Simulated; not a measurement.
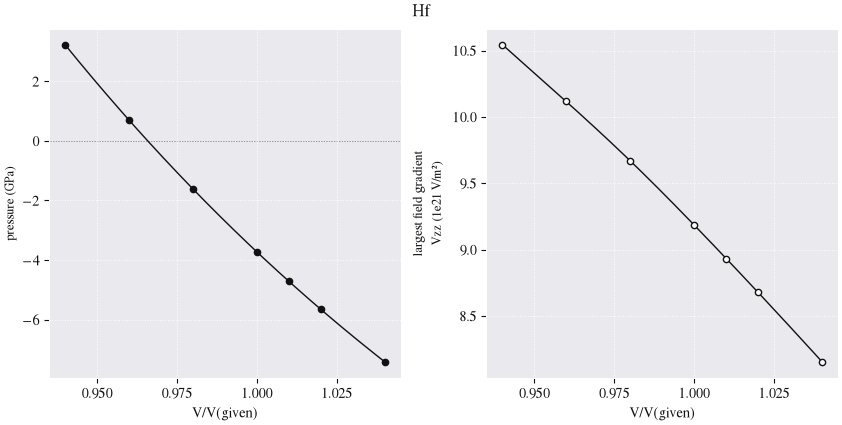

The plot gives the computed pressure and largest field gradient Vzz against V/V(given) for Hf, space group P6_3/mmc (No. 194).

Cell as given: a = 3.197 Å, b = 3.197 Å, c = 5.058 Å, α = 90.00°, β = 90.00°, γ = 120.00°; 2 atoms.

Calculation: periodic Kohn-Sham DFT of a crystal at fixed atoms, scaled to the stated factor times the given cell; pressure positive in compression. Level: PBEsol.

```tsv
setting	value
method	frozen-core PAW
relativity	scalar
k mesh	13×13×7
occupations	Fermi–Dirac
smearing width	0.05 eV
wave cutoff	420 eV
PAW set	soft_2
```

V(given) is 22.38 Å³/atom.

Give the values behind the plot as a table.

| V/V(given) | pressure (GPa) | largest field gradient Vzz (1e21 V/m²) |
| --- | --- | --- |
| 0.94 | 3.2 | 10.545 |
| 0.96 | 0.7 | 10.116 |
| 0.98 | −1.6 | 9.669 |
| 1.00 | −3.7 | 9.185 |
| 1.01 | −4.7 | 8.933 |
| 1.02 | −5.7 | 8.677 |
| 1.04 | −7.4 | 8.154 |

Limits of the calculation: PAW files made with PBE; field gradient without spin-orbit coupling on heavy atoms; no gap: field gradients move with the k mesh; no spin-orbit coupling on heavy atoms; the atomic fractions, and in a volume scan the shape, are frozen while scaling, which makes layered, chain and framework solids too stiff.

Timing: 7 timed runs behind this (inputs of 2 atoms) took 4.5 to 15 s of wall time each (median 5.6 s), on one thread of Intel Xeon Platinum 8488C (Sapphire Rapids). Launch command: `dft run input.yaml --threads 1 --pin off --max-ram 3072MiB --backend cpu --events-out ev --progress --plain --runs-dir out`. The hosts were shared, so the times are rough. The program was a development build.
